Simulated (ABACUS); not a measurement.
Single-point calculation, with input and output: ZrO$_{2}$ (part 1 of 2)

ZrO$_{2}$ (Fm-3m, 3 atoms in the cell), computed with Kohn-Sham DFT of a periodic cell, PBE, PseudoDojo NC SR 0.4.1 PBE standard, no spin polarisation (ABACUS 3.10.1).

The structure derives from a Materials Project entry.

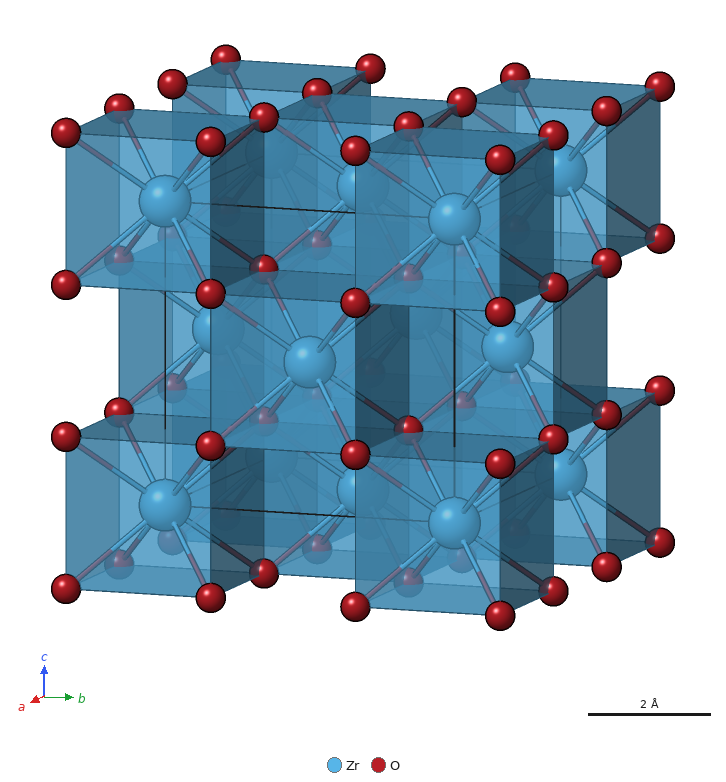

Figure 1. The structure (polyhedral view of the cell 4 times as large as that of the calculation, set on its symmetry axes, seen slightly off an axis; polyhedra are completed across the faces of the cell).

## Results in brief

| quantity | value |
| --- | --- |
| outcome | converged |
| space group (tolerance 0.01 Å) | Fm-3m (225) |
| electrons treated | 24 |
| free energy | −2283.2184 eV |
| Fermi energy | 14.466 eV |
| gap on the k-point mesh | 3.42 eV |
| pressure | 3.24 GPa |
| largest force (length of the vector) | under 0.001 eV/Å |
| hardware | 4 threads of AMD EPYC (Zen 5), 16 GiB of memory available, shared host |

## The input
```
INPUT_PARAMETERS
suffix              ZrO2
calculation         scf
basis_type          pw
pseudo_dir          ./
symmetry            1
dft_functional      pbe
ecutwfc             84
pseudo_rcut         10
nspin               1
nbands              16
ks_solver           dav
smearing_method     fd
smearing_sigma      0.00367493
scf_thr             1e-08
scf_nmax            100
mixing_type         broyden
mixing_beta         0.7
cal_force           1
cal_stress          1
kpar                4
```

## File STRU
```
ATOMIC_SPECIES
Zr 91.2240 Zr.upf
O 15.9990 O.upf

LATTICE_CONSTANT
1.8897261246

LATTICE_VECTORS
0.0000000000 2.5450727058 2.5450727058
2.5450727058 0.0000000000 2.5450727058
2.5450727058 2.5450727058 0.0000000000

ATOMIC_POSITIONS
Direct

Zr
0.0
1
0.0000000000 0.0000000000 0.0000000000 1 1 1

O
0.0
2
0.7500000000 0.7500000000 0.7500000000 1 1 1
0.2500000000 0.2500000000 0.2500000000 1 1 1
```

## File KPT
```
K_POINTS
0
Gamma
9 9 9 0 0 0
```

Command:
```bash
OMP_NUM_THREADS=1 mpirun -np 4 abacus > log
```

## Output
```
ABACUS v3.10.1

               Atomic-orbital Based Ab-initio Computation at UStc

 ------------------------------------------------------------------------------------

 READING GENERAL INFORMATION
                           global_out_dir = OUT.ZrO2/
                           global_in_card = INPUT
                               pseudo_dir = ./
                              orbital_dir =
                                    DSIZE = 4
                                    GSIZE = 1

 READING UNITCELL INFORMATION
                                    ntype = 2
                  lattice constant (Bohr) = 1.88973
              lattice constant (Angstrom) = 1

 READING ATOM TYPE 1
                               atom label = Zr
                      L=0, number of zeta = 1
                      L=1, number of zeta = 1
                      L=2, number of zeta = 1
             number of atom for this type = 1

 READING ATOM TYPE 2
                               atom label = O
                      L=0, number of zeta = 1
                      L=1, number of zeta = 1
                      L=2, number of zeta = 1
             number of atom for this type = 2

                        TOTAL ATOM NUMBER = 3
DIRECT COORDINATES
    atom                   x                   y                   z     mag                  vx                  vy                  vz
taud_Zr1            0.0000000000        0.0000000000        0.0000000000  0.0000        0.0000000000        0.0000000000        0.0000000000
taud_O1            0.7500000000        0.7500000000        0.7500000000  0.0000        0.0000000000        0.0000000000        0.0000000000
taud_O2            0.2500000000        0.2500000000        0.2500000000  0.0000        0.0000000000        0.0000000000        0.0000000000

                          Volume (Bohr^3) = 222.499
                             Volume (A^3) = 32.9708

 Lattice vectors: (Cartesian coordinate: in unit of a_0)
                   +0            +2.54507            +2.54507
             +2.54507                  +0            +2.54507
             +2.54507            +2.54507                  +0
 Reciprocal vectors: (Cartesian coordinate: in unit of 2 pi/a_0)
            -0.196458           +0.196458           +0.196458
            +0.196458           -0.196458           +0.196458
            +0.196458           +0.196458           -0.196458
 The esolver type has been set to : ksdft_pw

                PAO radial cut off (Bohr) = 10

 Read in pseudopotential file is Zr.upf
                     pseudopotential type = NC
          exchange-correlation functional = PBE
                 nonlocal core correction = 1
                        valence electrons = 12
                                     lmax = 2
                           number of zeta = 4
                     number of projectors = 6
                           L of projector = 0
                           L of projector = 0
                           L of projector = 1
                           L of projector = 1
                           L of projector = 2
                           L of projector = 2
                PAO radial cut off (Bohr) = 10

 Read in pseudopotential file is O.upf
                     pseudopotential type = NC
          exchange-correlation functional = PBE
                 nonlocal core correction = 1
                        valence electrons = 6
                                     lmax = 2
                           number of zeta = 2
                     number of projectors = 5
                           L of projector = 0
                           L of projector = 0
                           L of projector = 1
                           L of projector = 1
                           L of projector = 2
     initial pseudo atomic orbital number = 18

 SETUP THE ELECTRONS NUMBER
            electron number of element Zr = 12
      total electron number of element Zr = 12
             electron number of element O = 6
       total electron number of element O = 12
            AUTOSET number of electrons:  = 24
                           occupied bands = 12
                                   NBANDS = 16
                                   NLOCAL = 27

%%%%%%%%%%%%%%%%%%%%%%%%%%%%%%%%%%%%%%%%%%%%%%%%%%%%%%%%%%%%%%%%%%%%%%%%%%%%%%%%%%%%%%%%%%%%%%%%%%%%%%%%%%
 Warning: the number of valence electrons in pseudopotential > 4 for Zr: [Kr] 4d2 5s2
 Pseudopotentials with additional electrons can yield (more) accurate outcomes, but may be less efficient.
 If you're confident that your chosen pseudopotential is appropriate, you can safely ignore this warning.
%%%%%%%%%%%%%%%%%%%%%%%%%%%%%%%%%%%%%%%%%%%%%%%%%%%%%%%%%%%%%%%%%%%%%%%%%%%%%%%%%%%%%%%%%%%%%%%%%%%%%%%%%%

 SETUP THE PLANE WAVE BASIS
 energy cutoff for charge/potential (unit:Ry) = 336
            fft grid for charge/potential = [ 40, 40, 40 ]
                        fft grid division = [ 1, 1, 1 ]
        big fft grid for charge/potential = [ 40, 40, 40 ]
                                     nbxx = 64000
                                     nrxx = 64000

 SETUP PLANE WAVES FOR CHARGE/POTENTIAL
                    number of plane waves = 23169
                         number of sticks = 1069

 PARALLEL PW FOR CHARGE/POTENTIAL
     PROC   COLUMNS(POT)             PW
        1           1069          23169
 --------------- sum -------------------
        1           1069          23169
                            number of |g| = 265
                                  max |g| = 30.3749
                                  min |g| = 0

----------- Double Check Mixing Parameters Begin ------------
mixing_type: broyden
mixing_beta: 0.7
mixing_gg0: 1
mixing_gg0_min: 0.1
mixing_ndim: 8
----------- Double Check Mixing Parameters End ------------

 LATTICE VECTORS: (CARTESIAN COORDINATE: IN UNIT OF A0)
                   +0            +2.54507            +2.54507
             +2.54507                  +0            +2.54507
             +2.54507            +2.54507                  +0
                       right hand lattice = 1
                                   NORM_A = 3.59928
                                   NORM_B = 3.59928
                                   NORM_C = 3.59928
                           ALPHA (DEGREE) = 60
                           BETA  (DEGREE) = 60
                           GAMMA (DEGREE) = 60

 The lattice vectors have been changed (STRU_SIMPLE.cif)

(for optimal symmetric configuration:)
                             BRAVAIS TYPE = 3
                     BRAVAIS LATTICE NAME = 03. Cubic F (face-centered)
                                    ibrav = 3
                                    IBRAV = 3
                                  BRAVAIS = FACE CENTERED CUBIC
                       LATTICE CONSTANT A = 5.09015
Original cell was already a primitive cell.
                        ROTATION MATRICES = 48
              PURE POINT GROUP OPERATIONS = 48
                   SPACE GROUP OPERATIONS = 48
                              POINT GROUP = O_h
               POINT GROUP IN SPACE GROUP = O_h

 SETUP K-POINTS
                                    nspin = 1
                   Input type of k points = Monkhorst-Pack(Gamma)
                                   nkstot = 729
                       right hand lattice = 1
(for reciprocal lattice: )
                             BRAVAIS TYPE = 2
                     BRAVAIS LATTICE NAME = 02. Cubic I (body-centered)
                                    ibrav = 2
                       right hand lattice = 1
(for k-lattice: )
                             BRAVAIS TYPE = 2
                     BRAVAIS LATTICE NAME = 02. Cubic I (body-centered)
                                    ibrav = 2
                       right hand lattice = 1
                        ROTATION MATRICES = 48
                               nkstot_ibz = 35
K-POINTS REDUCTION ACCORDING TO SYMMETRY
     IBZ    DIRECT_X    DIRECT_Y    DIRECT_Z  WEIGHT  ibz2bz
       1  0.00000000  0.00000000  0.00000000  0.0014       0
       2  0.11111111  0.11111111  0.11111111  0.0110       1
       3  0.22222222  0.22222222  0.22222222  0.0110       2
       4  0.33333333  0.33333333  0.33333333  0.0110       3
       5  0.44444444  0.44444444  0.44444444  0.0110       4
       6  0.11111111  0.11111111  0.00000000  0.0082      10
       7  0.22222222  0.22222222  0.11111111  0.0329      11
       8  0.33333333  0.33333333  0.22222222  0.0329      12
       9  0.44444444  0.44444444  0.33333333  0.0329      13
      10 -0.44444444  0.44444444  0.44444444  0.0329      14
      11  0.44444444  0.33333333  0.33333333  0.0329      15
      12  0.22222222  0.22222222  0.33333333  0.0329      16
      13  0.22222222  0.11111111  0.11111111  0.0165      17
      14  0.22222222  0.22222222  0.00000000  0.0082      20
      15  0.33333333  0.11111111  0.33333333  0.0329      21
      16  0.44444444  0.44444444  0.22222222  0.0329      22
      17 -0.33333333  0.44444444  0.44444444  0.0329      23
      18 -0.44444444  0.33333333  0.33333333  0.0329      24
      19  0.44444444  0.22222222  0.22222222  0.0165      25
      20  0.33333333  0.33333333  0.00000000  0.0082      30
      21  0.44444444  0.44444444  0.11111111  0.0329      31
      22 -0.22222222  0.44444444  0.44444444  0.0329      32
      23 -0.33333333  0.33333333  0.33333333  0.0165      33
      24  0.44444444  0.44444444  0.00000000  0.0082      40
      25 -0.11111111  0.44444444  0.44444444  0.0165      41
      26  0.33333333  0.11111111  0.22222222  0.0329     102
      27  0.44444444  0.33333333  0.22222222  0.0658     103
      28 -0.44444444  0.44444444  0.33333333  0.0658     104
      29  0.44444444  0.33333333  0.11111111  0.0329     112
      30 -0.44444444  0.44444444  0.22222222  0.0658     113
[... 5 further k points ...]

                               nkstot now = 35
[... K-POINTS DIRECT COORDINATES: 35 rows ...]

           k-point number in this process = 9
       minimum distributed K point number = 8
[... stars of the k points ...]

[... K-POINTS CARTESIAN COORDINATES: 9 rows ...]

[... K-POINTS DIRECT COORDINATES: 9 rows ...]

 SETUP PLANE WAVES FOR WAVE FUNCTIONS
     energy cutoff for wavefunc (unit:Ry) = 84
              fft grid for wave functions = [ 40, 40, 40 ]
                    number of plane waves = 3479
                         number of sticks = 301

 PARALLEL PW FOR WAVE FUNCTIONS
     PROC   COLUMNS(POT)             PW
        1            301           3479
 --------------- sum -------------------
        1            301           3479

 SETUP NONLOCAL PSEUDOPOTENTIALS IN PLANE WAVE BASIS
 Zr non-local projectors:
 projector 1 L=0
 projector 2 L=0
 projector 3 L=1
 projector 4 L=1
 projector 5 L=2
 projector 6 L=2
 O non-local projectors:
 projector 1 L=0
 projector 2 L=0
 projector 3 L=1
 projector 4 L=1
 projector 5 L=2
      TOTAL NUMBER OF NONLOCAL PROJECTORS = 44

 Init Non-Local PseudoPotential table :
 Init Non-Local-Pseudopotential done.

                                     npwx = 2902

 Make real space PAO into reciprocal space.
       max mesh points in Pseudopotential = 1001
     dq(describe PAO in reciprocal space) = 0.01
                                    max q = 1104

 number of pseudo atomic orbitals for Zr is 4
WARNING: norm of atomic wavefunction # 3 of atomic type Zr is 0.999918, renormalized
WARNING: norm of atomic wavefunction # 4 of atomic type Zr is 0.999492, renormalized

 number of pseudo atomic orbitals for O is 2

 -------------------------------------------
 SELF-CONSISTENT
 -------------------------------------------
                                 init_chg = atomic

 PW ALGORITHM --------------- ION=   1  ELEC=   1--------------------------------

 Density error is 1.09816448927
                          Error Threshold = 0.01
----------------------------------------------------------
     Energy           Rydberg                 eV
```
